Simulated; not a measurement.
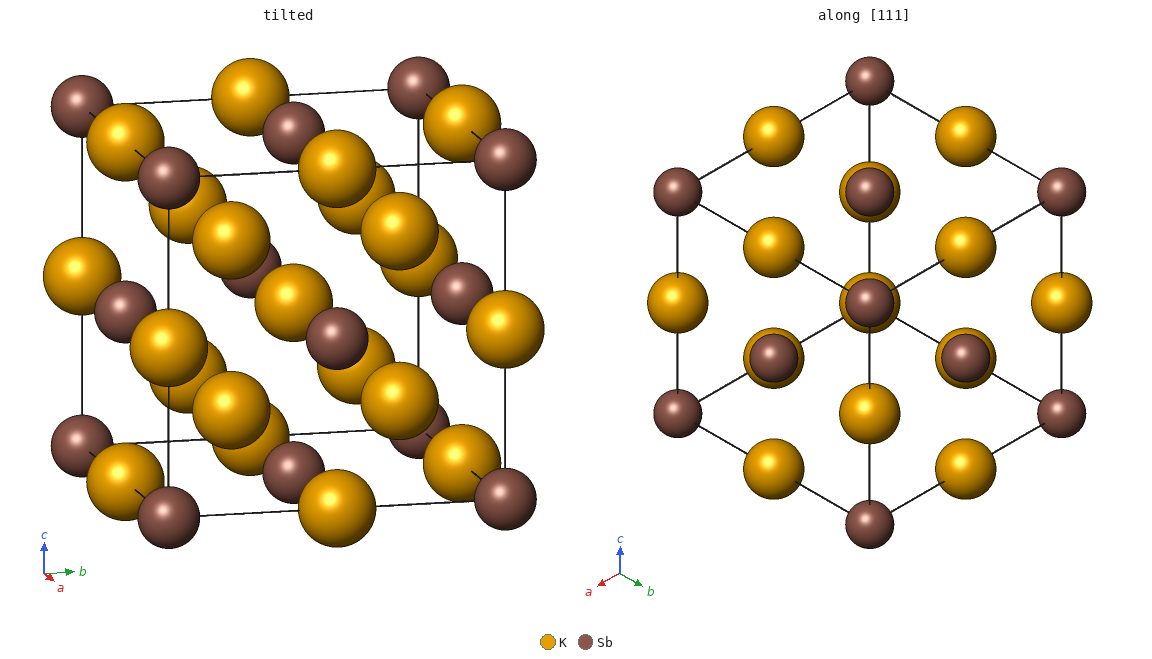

A spheres-only rendering, viewed slightly off an axis and along [111]. The conventional unit cell is outlined; an atom on or near a face, edge or corner is repeated at each equivalent position.

- The material is K$_{3}$Sb.
- The symmetry is that of Fm-3m (No. 225), on a face-centred cubic lattice.
- The structure is of the kind named D0₃ (BiF₃ or Fe₃Al type).
- Content of the cell: 12 K, 4 Sb (Z = 4).
- Each Sb is bonded to 14 K.

Starting structure: a structure as deposited in the Crystallography Open Database. Earlier steps of the study may have refined or changed the cell and positions. A calculation with the program used it as input.

The run behind this (4 atoms in its input) took 25 s of wall time on one thread (processor not recorded). The program was a development build.
